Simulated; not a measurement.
## Ga32As15P16N: single-point calculation (part 2 of 2)

The same run, continued: Ga32As15P16N (defect cell, 64 atoms in the cell); DFT PBE, scalar-relativistic, plane waves, PAW, spin-polarised; cutoff 420 eV, 2×1×1 k-mesh, Gaussian smearing of 0.05 eV, collinear spins. The structure derives from a Materials Project entry.

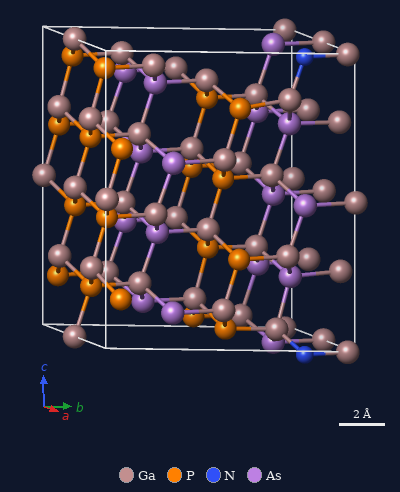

The structure (ball-and-stick view of the cell of the calculation, seen slightly off an axis). An atom can appear more than once, as a periodic image.

### What the program printed, continued
```
  atom  52  As     0.00244674     0.00489526    -0.00422244
  atom  53  As    -0.00169582     0.01399669     0.01955164
  atom  54  As    -0.00017380     0.00901310    -0.00449200
  atom  55  As    -0.00559196    -0.00525802     0.00407677
  atom  56  As    -0.00009864    -0.00334706     0.00248352
  atom  57  As     0.00428162     0.00339984    -0.00000642
  atom  58  As     0.00105424    -0.00333223     0.00479060
  atom  59  As    -0.01933376     0.00150879     0.00611861
  atom  60  As    -0.00117350    -0.00657911    -0.00003228
  atom  61  As     0.01942057    -0.00590852     0.00731974
  atom  62  As     0.00070528    -0.00586558     0.00524075
  atom  63  As     0.00462903     0.00365111     0.00452184
  atom  64  As    -0.00325835     0.00436263     0.00877048
  max |Σ_I F_I| component: 3.75e-6 eV/Å
--- Band table (eV) ---
  k-point 0 ↑: bands = ["-27.4727", "-27.4669", "-27.4644", "-27.4561", "-27.4552", "-27.4518", "-27.4503", "-27.4433", "-27.4390", "-27.4379", ... 176 levels left out ..., "-7.0909", "-7.0785", "-7.0757", "-7.0745", "-7.0740", "-7.0739", "-7.0729", "-7.0692", "-7.0656", "-7.0613", "-7.0585", "-7.0570", "-7.0558", "-7.0549", "-7.0513", "-7.0500", "-7.0475", "-7.0458", "-7.0450", "-7.0415", "-7.0413", "-7.0385", "-7.0335", "-7.0320", "-7.0278", "-7.0269", "-7.0244", "-7.0226", "-7.0172",
      "-7.0158", "-7.0140", "-7.0094", "-7.0080", "-7.0062", "-7.0028", "-7.0017", "-7.0008", "-7.0004", "-6.9978", "-6.9895", "-6.9873", "-6.9826", "-6.9784", "-6.9760", "-6.9735", "-6.9679", "-6.9662", "-6.9374", "-6.9321", "-6.1402", "-4.9466", "-4.3808", "-4.3692", "-4.2102", "-4.1744", "-3.8500", "-3.7081", "-3.5727", "-3.5280", "-3.2770", "-3.2396", "-3.1453", "-3.1208", "-3.0882", "-3.0846", "-3.0723", "-3.0582", "-3.0525", "-2.9731",
      "-2.7322", "-2.7026", "-2.6513", "-2.6104", "-2.5855", "-2.5218", "-2.4909", "-2.4762", "-2.4686", "-2.3260", "-2.3056", "-2.2894", "0.7132", "0.8360", "0.8763", "0.9405", "0.9425", "0.9830", "0.9916", "1.0088", "1.0167", "1.0423", "1.0858", "1.1492", "1.1587", "1.1727", "1.1827", "1.1939", "1.2061", "1.2589", "1.4154", "1.5335", "1.5520", "1.9049", "1.9213", "2.3492", "2.4021", "2.9318", "2.9919", "3.3061",
      "3.4823", "3.6389", "3.7435", "3.8168", "3.8213", "3.9028", "3.9531", "4.0247", "4.0603", "4.1059", "4.2054", "4.2433", "4.2790", "4.3411", "4.3845", "4.4099", "4.4234", "4.4643", "4.4969", "4.5619", "4.5823", "4.6364", "4.6887", "4.7526", "4.8279", "4.8682", "4.9476", "5.0202", "5.0304", "5.0936", "5.1996", "5.2633", "5.2903", "5.3205", "5.3399", "5.3701", "5.4238", "5.4746", "5.5774", "5.5855",
      "5.5968", "5.6134", "5.6232", "5.6359", "5.6965", "5.8736", "6.0107", "6.1127", "6.1513", "6.1716", "6.2019", "6.3056", "6.3355", "6.3761", "6.4204", "6.5503", "6.5547", "6.5812", "6.7097", "6.7160", "6.7422", "6.7798", "6.7946", "7.0585", "7.1447", "7.4314", "7.5395", "7.5812", "7.9995", "8.6759", "8.7864", "9.0150", "9.0677", "9.1642", "9.2235", "9.2692", "9.2763", "9.3136", "9.3617", "9.4825",
      "9.5398", "9.5546", "9.5904", "9.6540", "9.7214", "9.7264", "9.7911", "9.8574", "9.9215", "9.9479", "9.9656"]
  k-point 1 ↑: bands = ["-27.4727", "-27.4669", "-27.4644", "-27.4561", "-27.4552", "-27.4518", "-27.4503", "-27.4433", "-27.4390", "-27.4379", ... 176 levels left out ..., "-7.0975", "-7.0807", "-7.0770", "-7.0759", "-7.0752", "-7.0737", "-7.0724", "-7.0677", "-7.0663", "-7.0647", "-7.0607", "-7.0585", "-7.0553", "-7.0549", "-7.0507", "-7.0494", "-7.0452", "-7.0446", "-7.0441", "-7.0435", "-7.0414", "-7.0372", "-7.0349", "-7.0349", "-7.0336", "-7.0285", "-7.0268", "-7.0251", "-7.0159",
      "-7.0151", "-7.0118", "-7.0100", "-7.0093", "-7.0085", "-7.0063", "-7.0034", "-7.0012", "-7.0010", "-6.9961", "-6.9908", "-6.9884", "-6.9812", "-6.9796", "-6.9746", "-6.9734", "-6.9720", "-6.9700", "-6.9374", "-6.9324", "-6.1187", "-4.5069", "-4.4394", "-4.0196", "-3.9967", "-3.9411", "-3.9016", "-3.8876", "-3.7654", "-3.6458", "-3.6166", "-3.5907", "-3.4957", "-3.4417", "-3.2302", "-3.1992", "-3.1777", "-3.0262", "-2.9854", "-2.8000",
      "-2.7807", "-2.7688", "-2.7605", "-2.7471", "-2.5567", "-2.4838", "-2.4441", "-2.4252", "-2.4073", "-2.3842", "-2.3607", "-2.3542", "0.9006", "0.9507", "0.9989", "1.0169", "1.0393", "1.0739", "1.0948", "1.1145", "1.1582", "1.1619", "1.1761", "1.2317", "1.2744", "1.2978", "1.7169", "1.7535", "1.8084", "1.8687", "2.0307", "2.0855", "2.1800", "2.1936", "2.5988", "2.6270", "2.8664", "2.8921", "2.9427", "2.9982",
      "3.2112", "3.2632", "3.5718", "3.6142", "3.6516", "3.6982", "3.7126", "3.7406", "3.7643", "3.7935", "3.9007", "3.9389", "4.0393", "4.0984", "4.2494", "4.2618", "4.3894", "4.4698", "4.4850", "4.6228", "4.6750", "4.7518", "4.7659", "4.7996", "4.8218", "4.8513", "4.8742", "4.9139", "4.9288", "4.9536", "4.9650", "4.9818", "5.0007", "5.0359", "5.0973", "5.1300", "5.1810", "5.1948", "5.2476", "5.3578",
      "5.3714", "5.4099", "5.4294", "5.4675", "5.5202", "5.5544", "5.5662", "5.5746", "5.6551", "5.7396", "5.7822", "5.8169", "5.8565", "5.9777", "6.0250", "6.0459", "6.0836", "6.1218", "6.1653", "6.2811", "6.3689", "6.4405", "6.4741", "6.5689", "6.6758", "6.8495", "7.0648", "7.2104", "9.3073", "9.5679", "9.7017", "9.7789", "9.8875", "9.9022", "9.9909", "10.0263", "10.0594", "10.1255", "10.1360", "10.1553",
      "10.1804", "10.1955", "10.2437", "10.2551", "10.3322", "10.3380", "10.3938", "10.4183", "10.4400", "10.4517", "10.5288"]
  k-point 0 ↓: bands = ["-27.4727", "-27.4669", "-27.4644", "-27.4561", "-27.4552", "-27.4518", "-27.4503", "-27.4433", "-27.4390", "-27.4379", ... 176 levels left out ..., "-7.0909", "-7.0785", "-7.0757", "-7.0745", "-7.0740", "-7.0739", "-7.0729", "-7.0692", "-7.0656", "-7.0613", "-7.0585", "-7.0570", "-7.0558", "-7.0549", "-7.0513", "-7.0500", "-7.0475", "-7.0458", "-7.0450", "-7.0415", "-7.0413", "-7.0385", "-7.0335", "-7.0320", "-7.0278", "-7.0269", "-7.0244", "-7.0226", "-7.0172",
      "-7.0158", "-7.0140", "-7.0094", "-7.0080", "-7.0062", "-7.0028", "-7.0017", "-7.0008", "-7.0004", "-6.9978", "-6.9895", "-6.9873", "-6.9826", "-6.9784", "-6.9760", "-6.9735", "-6.9679", "-6.9662", "-6.9374", "-6.9321", "-6.1402", "-4.9466", "-4.3808", "-4.3692", "-4.2102", "-4.1744", "-3.8500", "-3.7081", "-3.5727", "-3.5280", "-3.2770", "-3.2396", "-3.1453", "-3.1208", "-3.0882", "-3.0846", "-3.0723", "-3.0582", "-3.0525", "-2.9731",
      "-2.7322", "-2.7026", "-2.6513", "-2.6104", "-2.5855", "-2.5218", "-2.4909", "-2.4762", "-2.4686", "-2.3260", "-2.3056", "-2.2894", "0.7132", "0.8360", "0.8763", "0.9405", "0.9425", "0.9830", "0.9916", "1.0088", "1.0167", "1.0423", "1.0858", "1.1492", "1.1587", "1.1727", "1.1827", "1.1939", "1.2061", "1.2589", "1.4154", "1.5335", "1.5520", "1.9049", "1.9213", "2.3492", "2.4021", "2.9318", "2.9919", "3.3061",
      "3.4823", "3.6389", "3.7435", "3.8168", "3.8213", "3.9028", "3.9531", "4.0247", "4.0603", "4.1059", "4.2054", "4.2433", "4.2790", "4.3411", "4.3845", "4.4099", "4.4234", "4.4643", "4.4969", "4.5619", "4.5823", "4.6364", "4.6887", "4.7526", "4.8279", "4.8682", "4.9476", "5.0202", "5.0304", "5.0936", "5.1996", "5.2633", "5.2903", "5.3205", "5.3399", "5.3701", "5.4238", "5.4746", "5.5774", "5.5855",
      "5.5968", "5.6134", "5.6232", "5.6359", "5.6965", "5.8736", "6.0107", "6.1127", "6.1513", "6.1716", "6.2019", "6.3056", "6.3355", "6.3761", "6.4204", "6.5503", "6.5547", "6.5812", "6.7097", "6.7160", "6.7422", "6.7798", "6.7946", "7.0585", "7.1447", "7.4314", "7.5395", "7.5812", "7.9995", "8.6759", "8.7864", "9.0150", "9.0677", "9.1642", "9.2235", "9.2692", "9.2763", "9.3136", "9.3617", "9.4825",
      "9.5398", "9.5546", "9.5904", "9.6540", "9.7214", "9.7264", "9.7911", "9.8574", "9.9215", "9.9479", "9.9656"]
  k-point 1 ↓: bands = ["-27.4727", "-27.4669", "-27.4644", "-27.4561", "-27.4552", "-27.4518", "-27.4503", "-27.4433", "-27.4390", "-27.4379", ... 176 levels left out ..., "-7.0975", "-7.0807", "-7.0770", "-7.0759", "-7.0752", "-7.0737", "-7.0724", "-7.0677", "-7.0663", "-7.0647", "-7.0607", "-7.0585", "-7.0553", "-7.0549", "-7.0507", "-7.0494", "-7.0452", "-7.0446", "-7.0441", "-7.0435", "-7.0414", "-7.0372", "-7.0349", "-7.0349", "-7.0336", "-7.0285", "-7.0268", "-7.0251", "-7.0159",
      "-7.0151", "-7.0118", "-7.0100", "-7.0093", "-7.0085", "-7.0063", "-7.0034", "-7.0012", "-7.0010", "-6.9961", "-6.9908", "-6.9884", "-6.9812", "-6.9796", "-6.9746", "-6.9734", "-6.9720", "-6.9700", "-6.9374", "-6.9324", "-6.1187", "-4.5069", "-4.4394", "-4.0196", "-3.9967", "-3.9411", "-3.9016", "-3.8876", "-3.7654", "-3.6458", "-3.6166", "-3.5907", "-3.4957", "-3.4417", "-3.2302", "-3.1992", "-3.1777", "-3.0262", "-2.9854", "-2.8000",
      "-2.7807", "-2.7688", "-2.7605", "-2.7471", "-2.5567", "-2.4838", "-2.4441", "-2.4252", "-2.4073", "-2.3842", "-2.3607", "-2.3542", "0.9006", "0.9507", "0.9989", "1.0169", "1.0393", "1.0739", "1.0948", "1.1145", "1.1582", "1.1619", "1.1761", "1.2317", "1.2744", "1.2978", "1.7169", "1.7535", "1.8084", "1.8687", "2.0307", "2.0855", "2.1800", "2.1936", "2.5988", "2.6270", "2.8664", "2.8921", "2.9427", "2.9982",
      "3.2112", "3.2632", "3.5718", "3.6142", "3.6516", "3.6982", "3.7126", "3.7406", "3.7643", "3.7935", "3.9007", "3.9389", "4.0393", "4.0984", "4.2494", "4.2618", "4.3894", "4.4698", "4.4850", "4.6228", "4.6750", "4.7518", "4.7659", "4.7996", "4.8218", "4.8513", "4.8742", "4.9139", "4.9288", "4.9536", "4.9650", "4.9818", "5.0007", "5.0359", "5.0973", "5.1300", "5.1810", "5.1948", "5.2476", "5.3578",
      "5.3714", "5.4099", "5.4294", "5.4675", "5.5202", "5.5544", "5.5662", "5.5746", "5.6551", "5.7396", "5.7822", "5.8169", "5.8565", "5.9777", "6.0250", "6.0459", "6.0836", "6.1218", "6.1653", "6.2811", "6.3689", "6.4405", "6.4741", "6.5689", "6.6758", "6.8495", "7.0648", "7.2104", "9.3073", "9.5679", "9.7017", "9.7789", "9.8875", "9.9022", "9.9909", "10.0263", "10.0594", "10.1255", "10.1360", "10.1553",
      "10.1804", "10.1955", "10.2437", "10.2551", "10.3322", "10.3380", "10.3938", "10.4183", "10.4400", "10.4517", "10.5288"]
--- Löwdin populations: 64 sites ---
  site symbol       q [e]    m [muB]
     0     Ga     12.9334    -0.0000
     1     Ga     12.9369    -0.0000
     2     Ga     12.9315    -0.0000
     3     Ga     12.9347    -0.0000
     4     Ga     12.9254    -0.0000
     5     Ga     12.9362    -0.0000
     6     Ga     12.9277    -0.0000
     7     Ga     12.9305    -0.0000
     8     Ga     12.9297    -0.0000
     9     Ga     12.9336    -0.0000
    10     Ga     12.9374    -0.0000
    11     Ga     12.9346    -0.0000
    12     Ga     12.9214    -0.0000
    13     Ga     12.9380    -0.0000
    14     Ga     12.9438    -0.0000
    15     Ga     12.7389     0.0000
    16     Ga     12.9439    -0.0000
    17     Ga     12.9439    -0.0000
    18     Ga     12.9506    -0.0000
    19     Ga     12.9607    -0.0000
    20     Ga     12.9502    -0.0000
    21     Ga     12.7520     0.0000
    22     Ga     12.9501    -0.0000
    23     Ga     12.9425     0.0000
    24     Ga     12.9480    -0.0000
    25     Ga     12.9435     0.0000
    26     Ga     12.9429    -0.0000
    27     Ga     12.9540    -0.0000
    28     Ga     12.9490    -0.0000
    29     Ga     12.9366     0.0000
    30     Ga     12.7540     0.0000
    31     Ga     12.7531     0.0000
    32      P      5.0170     0.0000
    33      P      5.0177     0.0000
    34      P      5.0046     0.0000
    35      P      5.0086     0.0000
    36      P      5.0073     0.0000
    37      P      5.0177     0.0000
    38      P      5.0059     0.0000
    39      P      5.0068     0.0000
    40      P      5.0055     0.0000
    41      P      5.0067     0.0000
    42      P      5.0175     0.0000
    43      P      5.0069     0.0000
    44      P      5.0080     0.0000
    45      P      5.0064     0.0000
    46      P      5.0135     0.0000
    47      P      5.0136     0.0000
    48      N      5.6523    -0.0000
    49     As     15.0540     0.0000
    50     As     15.0339     0.0000
    51     As     15.0230     0.0000
    52     As     15.0336     0.0000
    53     As     15.0241     0.0000
    54     As     15.0248     0.0000
    55     As     15.0239     0.0000
    56     As     15.0233     0.0000
    57     As     15.0243     0.0000
    58     As     15.0304     0.0000
    59     As     15.0229     0.0000
    60     As     15.0303     0.0000
    61     As     15.0234     0.0000
    62     As     15.0232     0.0000
    63     As     15.0253     0.0000
  spilling = 0.002004 (of n_electrons = 726.000000)
--- Band densities, each state counted as filled ---
  window                                       electrons  max residual (eV)  cut levels
  e_range: [-0.81, -0.2]             3.500000 + 3.500000             1.4e-6           0
  e_range: [0.2, 0.81]               0.500000 + 0.500000             7.5e-7           0
```

### Results in brief

- outcome: converged
- electrons treated: 726
- free energy: −206395.3005 eV
- Fermi energy: 7.790 eV
- gap on the k-point mesh: 0.42 eV
- net moment of the cell: 0.00 μB
- integrated absolute moment: 0.00 μB
- largest force (length of the vector): 0.027 eV/Å
- wall time: 3.4 min (CPU time 26 min)
- peak memory: 12 GiB

### Notes

Warnings of the run: no lower state was ruled out.

Hardware used: 8 threads of Arm Neoverse V2. The host was shared, and the program was a development build.
